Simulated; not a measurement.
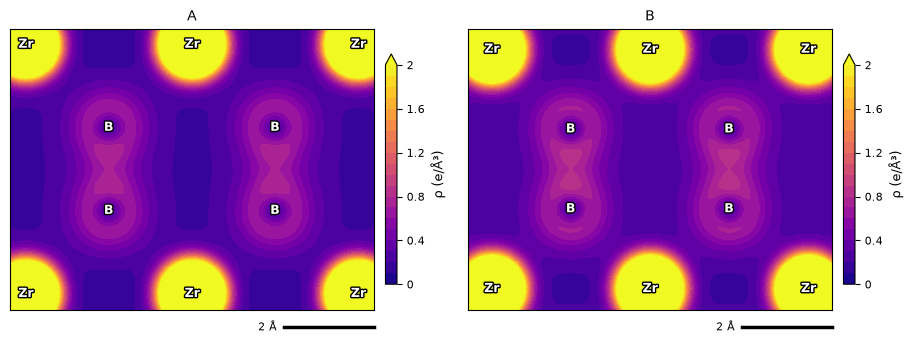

ZrB$_{2}$. The valence pseudo-density of two cells that differ in size and shape, on the (110) plane of each (indices in the axes of the calculation cell), at one length scale and on one colour scale; one has 9.5 and the other 10.8 Å³ an atom.

Theory: DFT PBEsol, scalar-relativistic, plane waves, PAW.

In a PAW calculation such maps are meaningful between the atoms, not at the nuclei.

The larger cell:

```cif
data_structure
_symmetry_space_group_name_H-M 'P 1'
_symmetry_Int_Tables_number 1
_cell_length_a 3.1864
_cell_length_b 3.1864
_cell_length_c 3.6821
_cell_angle_alpha 90.000
_cell_angle_beta 90.000
_cell_angle_gamma 120.000
_cell_volume 32.38
loop_
_atom_site_label
_atom_site_type_symbol
_atom_site_fract_x
_atom_site_fract_y
_atom_site_fract_z
_atom_site_occupancy
Zr1 Zr 0.00000 0.00000 0.00000 1
B1 B 0.33333 0.66667 0.50000 1
B2 B 0.66667 0.33333 0.50000 1
```

The smaller cell: a = 3.060 Å, b = 3.060 Å, c = 3.507 Å, α = 90.00°, β = 90.00°, γ = 120.00°.

> Which panel shows the smaller cell, and what does the compression change?

Panel B is the smaller cell, by 12 % in volume. From the larger cell to the smaller, the shortest Zr–B contact goes from 2.60 to 2.49 Å, and the density at its midpoint from 0.28 to 0.34 e/Å³; B–B goes from 1.84 to 1.77 Å, and the density at its midpoint from 0.71 to 0.8 e/Å³; the pressure goes from −14 to 18 GPa.

Timing: of two timed runs behind this (PBEsol single point; inputs of 3 atoms), the shorter needed 7.6 s of wall time and the longer 8.5 s, on one thread of Arm Neoverse V1. Launch command: `dft run input.yaml --threads 1 --pin off --max-ram 2048MiB --backend cpu --events-out ev --progress --plain --runs-dir out`. The hosts were shared, and the program was a development build.
